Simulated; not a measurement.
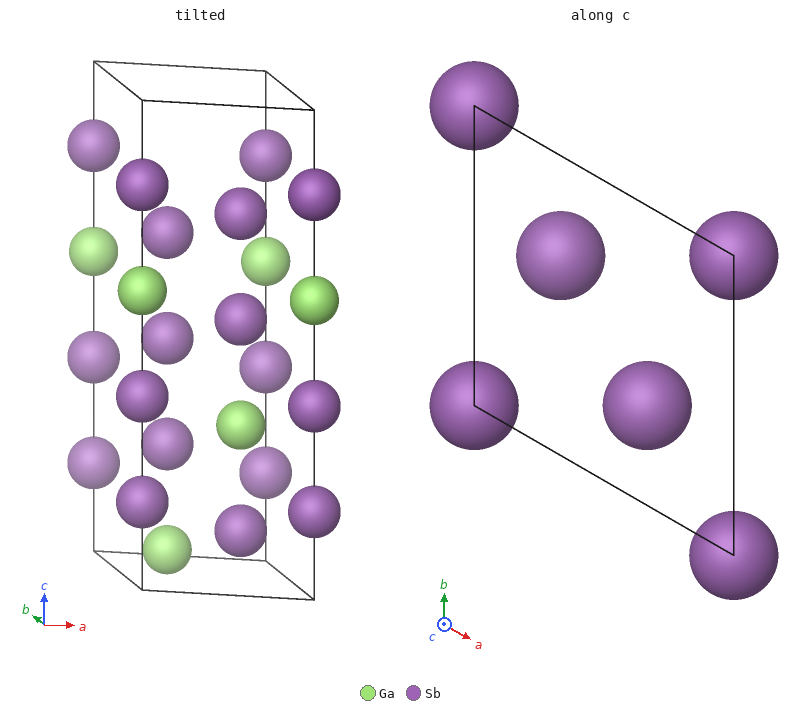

An orthographic spheres-only view of the structure, slightly off an axis and along the c axis. Atoms at the boundary of the conventional unit cell (the box) are drawn once for each face, edge or corner they touch.

GaSb$_{3}$, space group P3m1 (No. 156), a = 5.16 Å, b = 5.16 Å, c = 14.64 Å, α = 90.00°, β = 90.00°, γ = 120.00°.

Theory: DFT PBE+D3(BJ), scalar-relativistic, plane waves, PAW. Numerical settings: an energy cutoff of 420 eV, k-points about 0.13 Å⁻¹ apart, Gaussian smearing of 0.15 eV, no spin polarisation.

Predict the gap.

Answer. No gap: in this calculation bands cross the Fermi level.

What is the pressure at this volume?

Answer. The computed pressure is -0.7 GPa (stretched: it would shrink).

The model was built from a structure listed in the Materials Project. The crystal was then opened or pressed together across a cut. It was the input of a calculation with the program.

A run of the PBE+D3(BJ) single point behind this (12 atoms in its input) needed 2.1 min (wall time) on 2 threads of Arm Neoverse V1, with a peak memory of 1.5 GiB. The host was shared with other jobs. The program was a development build.
